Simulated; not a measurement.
## Geometry relaxation of Si₃N₄ (part 2 of 2)

Si₃N₄ (Fd-3m, 14 atoms in the cell); DFT PBE, scalar-relativistic, plane waves, PAW, no spin polarisation; cutoff 420 eV, 6×6×6 k-mesh, Gaussian smearing of 0.02 eV. The structure derives from a Materials Project entry.

Geometry of the input (Å; fractional positions):
```
0.0000  3.7322  3.7322
3.7322  0.0000  3.7322
3.7322  3.7322  0.0000
Si 0.1250  0.1250  0.6250
Si 0.1250  0.6250  0.1250
Si 0.6250  0.1250  0.1250
Si 0.1250  0.1250  0.1250
Si 0.7500  0.7500  0.7500
Si 0.5000  0.5000  0.5000
N  0.3680  0.3680  0.3680
N  0.3541  0.8820  0.8820
N  0.8820  0.8820  0.3541
N  0.8820  0.3541  0.8820
N  0.3680  0.3680  0.8959
N  0.3680  0.8959  0.3680
N  0.8820  0.8820  0.8820
N  0.8959  0.3680  0.3680
```

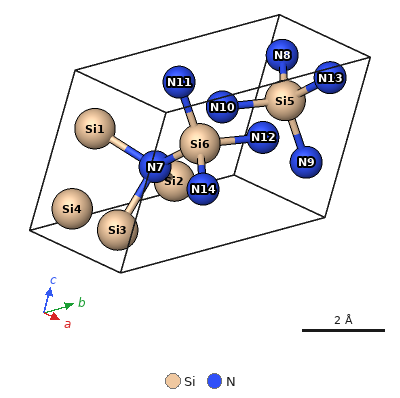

Fig. 1: The geometry at step 2 of the log (ball-and-stick view of the cell of the calculation, seen slightly off an axis; atoms are numbered from 1 in the order of the input).

### Output, continued
```
--- Forces (eV/Å), atoms counted from 1 ---
  atom   1  Si     0.00000000     0.00000000    -0.00000000
  atom   2  Si     0.00000000    -0.00000000     0.00000000
  atom   3  Si     0.00000000    -0.00000000     0.00000000
  atom   4  Si     0.00000000    -0.00000000     0.00000000
  atom   5  Si     0.00000000    -0.00000000    -0.00000000
  atom   6  Si    -0.00000000    -0.00000000     0.00000000
  atom   7  N      0.00007208     0.00007208     0.00007208
  atom   8  N     -0.00007208     0.00007208     0.00007208
  atom   9  N      0.00007208     0.00007208    -0.00007208
  atom  10  N      0.00007208    -0.00007208     0.00007208
  atom  11  N     -0.00007208    -0.00007208     0.00007208
  atom  12  N     -0.00007208     0.00007208    -0.00007208
  atom  13  N     -0.00007208    -0.00007208    -0.00007208
  atom  14  N      0.00007208    -0.00007208    -0.00007208
  max |Σ_I F_I| component: 3.98e-17 eV/Å
--- Stress (GPa, compression-positive) ---
       48.745501      -0.000000       0.000000
        0.000000      48.745501      -0.000000
       -0.000000      -0.000000      48.745501
  P = ⅓ Tr σ = 48.7455 GPa (487.455 kbar)
--- Band table (eV; the first three rows and the last of 16) ---
  k-point 0: bands = ["-7.0776", "-3.2896", "-2.2853", "-2.2853", "-2.2853", "-1.1083", "-1.1083", "-1.1083", "1.6982", "2.8378", "3.2860", "3.2860", "3.2860", "4.8732", "4.8732", "8.4370", "8.4370", "8.4370", "10.3833", "10.3833", "10.3833", "10.9135", "10.9135", "10.9135", "12.0242", "12.0242", "12.7215", "12.7215", "12.7215", "12.9967", "12.9967", "12.9967", "16.8583", "16.8583", "16.8583", "18.5671", "20.3391", "20.3391", "20.6789", "21.5150", "21.7494", "21.7494", "21.7494", "23.5887", "23.5887", "23.5887"]
  k-point 1: bands = ["-6.9126", "-3.5201", "-2.6707", "-2.2581", "-2.2581", "-1.2469", "-1.2469", "-1.2395", "2.1124", "3.1541", "3.5157", "3.5157", "4.0168", "5.1950", "5.1950", "7.9114", "8.3529", "8.3529", "9.9520", "9.9520", "10.3432", "10.4809", "10.7915", "10.7915", "11.7450", "11.7450", "12.2467", "12.4776", "12.4776", "12.5612", "12.9287", "12.9287", "17.2772", "17.3785", "17.3785", "19.1096", "20.8929", "20.8929", "21.0094", "21.8653", "22.1524", "22.1838", "22.1838", "23.1112", "23.8582", "23.8582"]
  k-point 2: bands = ["-6.4424", "-4.3995", "-2.8654", "-2.1618", "-2.1618", "-1.5673", "-1.5512", "-1.5512", "2.9132", "3.9618", "4.1627", "4.1627", "5.5802", "5.7210", "5.7210", "7.0597", "8.0599", "8.0599", "9.0417", "9.5474", "9.5474", "10.2525", "10.2525", "10.5074", "10.7314", "10.9546", "10.9546", "12.1879", "12.3760", "12.3760", "12.7412", "12.7412", "18.0141", "18.3994", "18.3994", "20.4075", "21.0098", "21.4063", "21.4063", "22.3582", "22.8684", "22.8684", "22.9004", "23.4124", "24.2119", "24.2119"]
  k-point 15: bands = ["-5.1580", "-5.1580", "-3.7041", "-3.7041", "-1.9626", "-1.9626", "-1.0886", "-1.0886", "4.7463", "4.7463", "5.3074", "5.3074", "6.3908", "6.3908", "6.9148", "6.9148", "7.2972", "7.2972", "8.3325", "8.3325", "8.8985", "8.8985", "9.2684", "9.2684", "10.6290", "10.6290", "11.0036", "11.0036", "11.6574", "11.6574", "12.2183", "12.2183", "20.1851", "20.1851", "20.7133", "20.7133", "22.1978", "22.1978", "22.9817", "22.9817", "23.4256", "23.4256", "24.2123", "24.2123", "24.8895", "24.8895"]
--- Relaxed structure (3 steps of the walk, 3 accepted, 0 SCFs on fresh bases) ---
  F+E_penalty+E_count = -6897.86434805 eV   max|allowed force component| = 7.208e-5 eV/Å
  atoms:
    - { symbol: Si, position: [0.125, 0.125, 0.6250000000000001] }
    - { symbol: Si, position: [0.125, 0.6250000000000001, 0.12499999999999994] }
    - { symbol: Si, position: [0.6250000000000001, 0.125, 0.12499999999999994] }
    - { symbol: Si, position: [0.125, 0.125, 0.125] }
    - { symbol: Si, position: [0.7500000000000001, 0.7500000000000001, 0.7500000000000001] }
    - { symbol: Si, position: [0.5, 0.5, 0.5] }
    - { symbol: N, position: [0.36815771118433277, 0.36815771118433277, 0.36815771118433277] }
    - { symbol: N, position: [0.3544731335529979, 0.8818422888156675, 0.8818422888156675] }
    - { symbol: N, position: [0.8818422888156675, 0.8818422888156675, 0.3544731335529979] }
    - { symbol: N, position: [0.8818422888156675, 0.3544731335529979, 0.8818422888156675] }
    - { symbol: N, position: [0.36815771118433277, 0.36815771118433277, 0.8955268664470022] }
    - { symbol: N, position: [0.36815771118433277, 0.8955268664470022, 0.3681577111843327] }
    - { symbol: N, position: [0.8818422888156675, 0.8818422888156675, 0.8818422888156675] }
    - { symbol: N, position: [0.8955268664470022, 0.36815771118433277, 0.3681577111843327] }
```

### Trajectory as extended XYZ (Å, eV, eV/Å), 3 frames, from step=1 to step=3
```
14
Lattice="0.0000 3.7322 3.7322 3.7322 0.0000 3.7322 3.7322 3.7322 0.0000" Properties=species:S:1:pos:R:3:forces:R:3 step=1 energy=-6897.86352
Si    2.7991    2.7991    0.9330    0.0000   0.0000   0.0000
Si    2.7991    0.9330    2.7991    0.0000   0.0000   0.0000
Si    0.9330    2.7991    2.7991    0.0000   0.0000   0.0000
Si    0.9330    0.9330    0.9330    0.0000   0.0000   0.0000
Si    5.5982    5.5982    5.5982    0.0000   0.0000   0.0000
Si    3.7322    3.7322    3.7322    0.0000   0.0000   0.0000
N     2.7470    2.7470    2.7470    0.0663   0.0663   0.0663
N     6.5834    4.6131    4.6131   -0.0663   0.0663   0.0663
N     4.6131    4.6131    6.5834    0.0663   0.0663  -0.0663
N     4.6131    6.5834    4.6131    0.0663  -0.0663   0.0663
N     4.7173    4.7173    2.7470   -0.0663  -0.0663   0.0663
N     4.7173    2.7470    4.7173   -0.0663   0.0663  -0.0663
N     6.5834    6.5834    6.5834   -0.0663  -0.0663  -0.0663
N     2.7470    4.7173    4.7173    0.0663  -0.0663  -0.0663
14
Lattice="0.0000 3.7322 3.7322 3.7322 0.0000 3.7322 3.7322 3.7322 0.0000" Properties=species:S:1:pos:R:3:forces:R:3 step=2 energy=-6897.86416
Si    2.7991    2.7991    0.9330    0.0000   0.0000   0.0000
Si    2.7991    0.9330    2.7991    0.0000   0.0000   0.0000
Si    0.9330    2.7991    2.7991    0.0000   0.0000   0.0000
Si    0.9330    0.9330    0.9330    0.0000   0.0000   0.0000
Si    5.5982    5.5982    5.5982    0.0000   0.0000   0.0000
Si    3.7322    3.7322    3.7322    0.0000   0.0000   0.0000
N     2.7475    2.7475    2.7475    0.0316   0.0316   0.0316
N     6.5828    4.6136    4.6136   -0.0316   0.0316   0.0316
N     4.6136    4.6136    6.5828    0.0316   0.0316  -0.0316
N     4.6136    6.5828    4.6136    0.0316  -0.0316   0.0316
N     4.7168    4.7168    2.7475   -0.0316  -0.0316   0.0316
N     4.7168    2.7475    4.7168   -0.0316   0.0316  -0.0316
N     6.5828    6.5828    6.5828   -0.0316  -0.0316  -0.0316
N     2.7475    4.7168    4.7168    0.0316  -0.0316  -0.0316
14
Lattice="0.0000 3.7322 3.7322 3.7322 0.0000 3.7322 3.7322 3.7322 0.0000" Properties=species:S:1:pos:R:3:forces:R:3 step=3 energy=-6897.86435
Si    2.7991    2.7991    0.9330    0.0000   0.0000   0.0000
Si    2.7991    0.9330    2.7991    0.0000   0.0000   0.0000
Si    0.9330    2.7991    2.7991    0.0000   0.0000   0.0000
Si    0.9330    0.9330    0.9330    0.0000   0.0000   0.0000
Si    5.5982    5.5982    5.5982    0.0000   0.0000   0.0000
Si    3.7322    3.7322    3.7322    0.0000   0.0000   0.0000
N     2.7480    2.7480    2.7480    0.0001   0.0001   0.0001
N     6.5823    4.6141    4.6141   -0.0001   0.0001   0.0001
N     4.6141    4.6141    6.5823    0.0001   0.0001  -0.0001
N     4.6141    6.5823    4.6141    0.0001  -0.0001   0.0001
N     4.7163    4.7163    2.7480   -0.0001  -0.0001   0.0001
N     4.7163    2.7480    4.7163   -0.0001   0.0001  -0.0001
N     6.5823    6.5823    6.5823   -0.0001  -0.0001  -0.0001
N     2.7480    4.7163    4.7163    0.0001  -0.0001  -0.0001
```

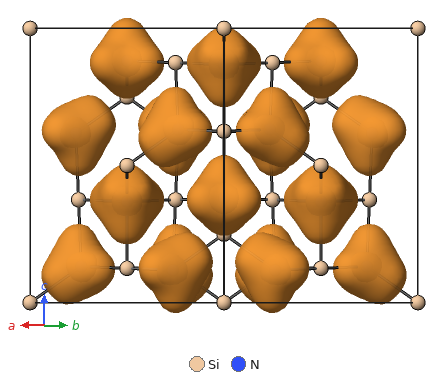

Fig. 2: Isosurface of the electron localisation function at 0.65 (orange), seen along [110]. Only the valence region is drawn (cores and ρ < 0.01 e/Å³ removed). Sticks mark near contacts. The outline is the cell set on symmetry axes. Profiles from the grid: Si–N (1.70 Å): the ELF peaks at about 0.90 between the atoms, which marks a polar covalent bond. Si–N (1.82 Å): the ELF peaks at about 0.90 between the atoms, which marks a shared but strongly polarised pair. Core electrons are frozen (PAW), so the fields are smoothed inside the atomic spheres.

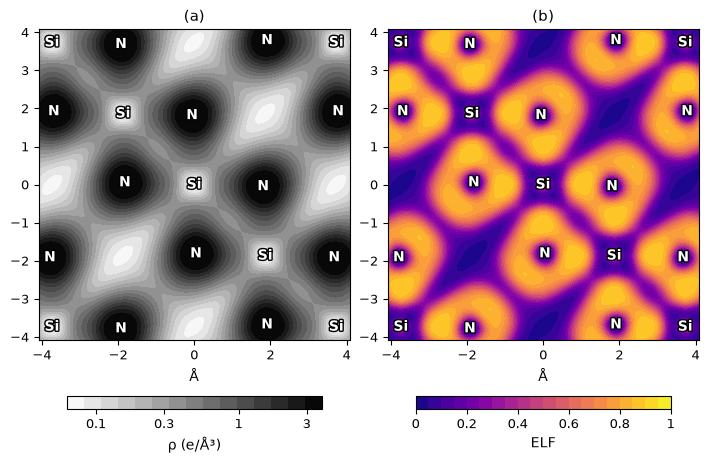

Fig. 3: (a) valence pseudo-density; (b) electron localisation function on the (010) plane of the conventional cell. Atoms in the plane: Si and N. Si–N (1.82 Å): ρ at the midpoint is about 0.94 e/Å³; the ELF peaks at about 0.90 between the atoms (a shared but strongly polarised pair). Away from the nuclei the density in this plane falls to 0.07 e/Å³ at its lowest.

Time and hardware: the PBE relaxation behind this (14 atoms in its input) took 2.7 s of wall time on 4 threads of Intel Xeon 6975P-C (Granite Rapids), with a peak memory of 0.5 GiB. The command was `dft run input.yaml --threads 4 --pin off --max-ram 10240MiB --backend cpu --events-out ev --progress --plain --runs-dir out`. The host was shared, and the program was a development build.
